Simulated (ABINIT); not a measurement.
Run report: VH$_{2}$, hubbard response calculation (part 4 of 4)

The same run, continued: VH$_{2}$ (Fm-3m, 3 atoms in the cell); Kohn-Sham DFT of a periodic cell, PBEsol, DFT+U, unnamed-code PAW PBE default generated set, frozen core, spin-polarised (ABINIT 10.8.3); cutoff 438.1 eV, 6×6×6 k-mesh, fermi-dirac of 0.05 eV, collinear spins. The structure derives from an entry of the Crystallography Open Database.

Geometry of the input (Å; fractional positions):
```
0.0000  2.1355  2.1355
2.1355  0.0000  2.1355
2.1355  2.1355  0.0000
V  0.0000  0.0000  0.0000
H  0.7500  0.7500  0.7500
H  0.2500  0.2500  0.2500
```

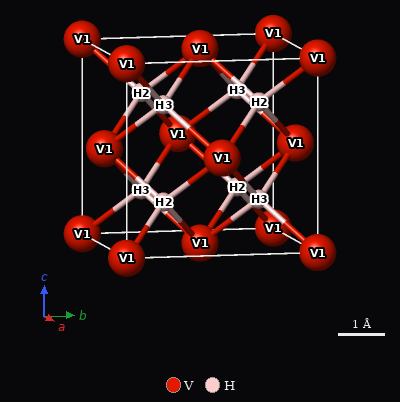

**Figure 1.** The structure (ball-and-stick view of the cell 4 times as large as that of the calculation, set on its symmetry axes, seen slightly off an axis; atoms are numbered from 1 in the order of the input). An atom can appear more than once, as a periodic image.

The program's output, continued
```
 cartesian coordinates (angstrom) at end:
    1      0.00000000000000     0.00000000000000     0.00000000000000
    2      3.20324999790827     3.20324999790827     3.20324999790827
    3      1.06774999930276     1.06774999930276     1.06774999930276

 cartesian forces (hartree/bohr) at end:
    1      0.00000000378940    -0.00000000121943    -0.00000000127415
    2     -0.00000000189340     0.00000000065222     0.00000000065963
    3     -0.00000000189600     0.00000000056721     0.00000000061452
 frms,max,avg= 1.7065127E-09 3.7894024E-09  -6.849E-10 -5.162E-10 -5.981E-10 h/b

 cartesian forces (eV/Angstrom) at end:
    1      0.00000019485891    -0.00000006270543    -0.00000006551929
    2     -0.00000009736265     0.00000003353855     0.00000003391955
    3     -0.00000009749626     0.00000002916688     0.00000003159973
 frms,max,avg= 8.7752409E-08 1.9485891E-07  -3.522E-08 -2.654E-08 -3.075E-08 e/A
 length scales=  5.707073169900  5.707073169900  5.707073169900 bohr
              =  3.020053060418  3.020053060418  3.020053060418 angstroms
 Fermi (or HOMO) energy (hartree) =   0.25769   Average Vxc (hartree)=  -0.43958
 Magnetization (Bohr magneton)=  3.09389758E-09
 Total spin up =  7.50000000E+00   Total spin down =  7.50000000E+00
 Eigenvalues (hartree) for nkpt= 112  k points, SPIN UP:
 kpt#   1, nband= 12, wtk=  0.00463, kpt=  0.0000  0.0000  0.0000 (reduced coord)
  -2.10445   -1.14170   -1.14170   -1.14170   -0.15474    0.22760    0.22760    0.22760
   0.28953    0.28953    0.30697    0.83813
      occupation numbers for kpt#   1
   1.00000    1.00000    1.00000    1.00000    1.00000    1.00000    1.00000    1.00000
   0.00000    0.00000    0.00000    0.00000
 prteigrs : prtvol=0 or 1, do not print more k-points.

 Eigenvalues (hartree) for nkpt= 112  k points, SPIN DOWN:
 kpt#   1, nband= 12, wtk=  0.00463, kpt=  0.0000  0.0000  0.0000 (reduced coord)
  -2.10445   -1.14170   -1.14170   -1.14170   -0.15474    0.22760    0.22760    0.22760
   0.28953    0.28953    0.30697    0.83813
      occupation numbers for kpt#   1
   1.00000    1.00000    1.00000    1.00000    1.00000    1.00000    1.00000    1.00000
   0.00000    0.00000    0.00000    0.00000
 prteigrs : prtvol=0 or 1, do not print more k-points.

--- !EnergyTerms
iteration_state     : {dtset: 3, }
comment             : Components of total free energy in Hartree
kinetic             :  1.33909768265222E+01
hartree             :  1.76398820590005E+01
xc                  : -5.43606505695477E+00
Ewald energy        : -5.12879117087506E+01
psp_core            :  3.21913609671605E+00
local_psp           : -4.31811985045337E+01
PAW spherical_terms : -7.53556952144274E+00
internal            : -7.31907498094430E+01
'-kT*entropy'       : -2.28736452624759E-04
total_energy        : -7.31909785458956E+01
total_energy_eV     : -1.99162798693367E+03
...

--- !EnergyTermsDC
iteration_state     : {dtset: 3, }
comment             : '"Double-counting" decomposition of free energy'
band_energy         : -1.03460689426963E+01
Ewald energy        : -5.12879117087506E+01
psp_core            :  3.21913609671605E+00
xc_dc               : -1.61322377155704E+01
PAW spherical_terms :  1.36838069500360E+00
internal            : -7.31787015752977E+01
'-kT*entropy'       : -2.28736452624759E-04
total_energy_dc     : -7.31789303117503E+01
total_energy_dc_eV  : -1.99130013778077E+03
...

--- !EnergyTermsWithPAWCore
iteration_state     : {dtset: 3, }
comment             : 'Components of total free energy, including PAW core contributions'
Total energy        : -9.44064472547342E+02
Total energy DC     : -9.44052424313197E+02
Total energy (eV)   : -2.56893030035940E+04
Total energy DC (eV): -2.56889751544411E+04
...

 Cartesian components of stress tensor (hartree/bohr^3)
  sigma(1 1)=  4.11674768E-04  sigma(3 2)=  7.70519645E-13
  sigma(2 2)=  4.11674786E-04  sigma(3 1)=  1.02681614E-11
  sigma(3 3)=  4.11674840E-04  sigma(2 1)=  4.51101119E-12

-Cartesian components of stress tensor (GPa)         [Pressure= -1.2112E+01 GPa]
- sigma(1 1)=  1.21118898E+01  sigma(3 2)=  2.26694706E-08
- sigma(2 2)=  1.21118904E+01  sigma(3 1)=  3.02099738E-07
- sigma(3 3)=  1.21118920E+01  sigma(2 1)=  1.32718531E-07

== END DATASET(S) ==============================================================
================================================================================

 -outvars: echo values of variables after computation  --------
            acell      5.7070731699E+00  5.7070731699E+00  5.7070731699E+00 Bohr
           etotal1    -7.3203095599E+01
           etotal2    -7.3184955972E+01
           etotal3    -7.3178930312E+01
            fcart1     4.2825709667E-09 -1.1204472399E-09 -4.7250069062E-10
                      -2.1255197264E-09  5.6374599607E-10  2.1274654195E-10
                      -2.1570512402E-09  5.5670124382E-10  2.5975414867E-10
            fcart2     3.8672798899E-09 -1.2474660835E-09 -5.7888462906E-10
                      -1.9332154121E-09  6.2577691973E-10  3.1013293597E-10
                      -1.9340644778E-09  6.2168916375E-10  2.6875169310E-10
            fcart3     3.7894024245E-09 -1.2194264898E-09 -1.2741472591E-09
                      -1.8934021111E-09  6.5222103803E-10  6.5963031219E-10
                      -1.8960003135E-09  5.6720545173E-10  6.1451694695E-10
            rprim      0.0000000000E+00  7.0710678120E-01  7.0710678120E-01
                       7.0710678120E-01  0.0000000000E+00  7.0710678120E-01
                       7.0710678120E-01  7.0710678120E-01  0.0000000000E+00
           strten1     4.5990084003E-04  4.5990085795E-04  4.5990087823E-04
                       6.5245261110E-12  7.0025050575E-13 -2.7175116899E-12
           strten2     4.2371679040E-04  4.2371681232E-04  4.2371678865E-04
                       7.6997565437E-13  5.8339688597E-13  2.0856077241E-12
           strten3     4.1167476768E-04  4.1167478593E-04  4.1167484002E-04
                       7.7051964498E-13  1.0268161403E-11  4.5110111866E-12
           xangst      0.0000000000E+00  0.0000000000E+00  0.0000000000E+00
                       3.2032499979E+00  3.2032499979E+00  3.2032499979E+00
                       1.0677499993E+00  1.0677499993E+00  1.0677499993E+00
             xred      0.0000000000E+00  0.0000000000E+00  0.0000000000E+00
                       7.5000000000E-01  7.5000000000E-01  7.5000000000E-01
                       2.5000000000E-01  2.5000000000E-01  2.5000000000E-01
 Calculation completed.
```

File lruj.log
```
.Version 10.8.3 of LRUJ
--------------------------------------------------------|---------------------------------------
 Linear:        -0.1992513    -0.1137739     3.7705771  |    0.0000143    0.0000045    0.0005033
 Quadratic:     -0.1992314    -0.1137675     3.7705630  |    0.0000010    0.0000003    0.0000341
*************************************************************************************************
*************************************************************************************************
```

Results in brief

```json
{"quantity": "outcome", "value": "converged"}
{"quantity": "space group (tolerance 0.01 Å)", "value": "Fm-3m (225)"}
{"quantity": "electrons treated", "value": "15"}
{"quantity": "free energy", "value": "−1991.6284 eV"}
{"quantity": "gap on the k-point mesh", "value": "none (metallic)"}
{"quantity": "net moment of the cell", "value": "0.00 μB"}
{"quantity": "pressure", "value": "−12.82 GPa"}
{"quantity": "largest force (length of the vector)", "value": "under 0.001 eV/Å"}
{"quantity": "hardware", "value": "1 thread of Arm Neoverse V1, 112 GiB of memory available, shared host"}
{"quantity": "wall time", "value": "6.9 min"}
{"quantity": "peak memory", "value": "0.35 GiB"}
```

Remarks

Settings noted for this run: ecut_ha set to 16.1 (from 14). Points of doubt noted for this run: cell small for linear response; moments collapsed. The cell is under a tension of 12.8 GPa at this level, so it is not at its volume of zero pressure.
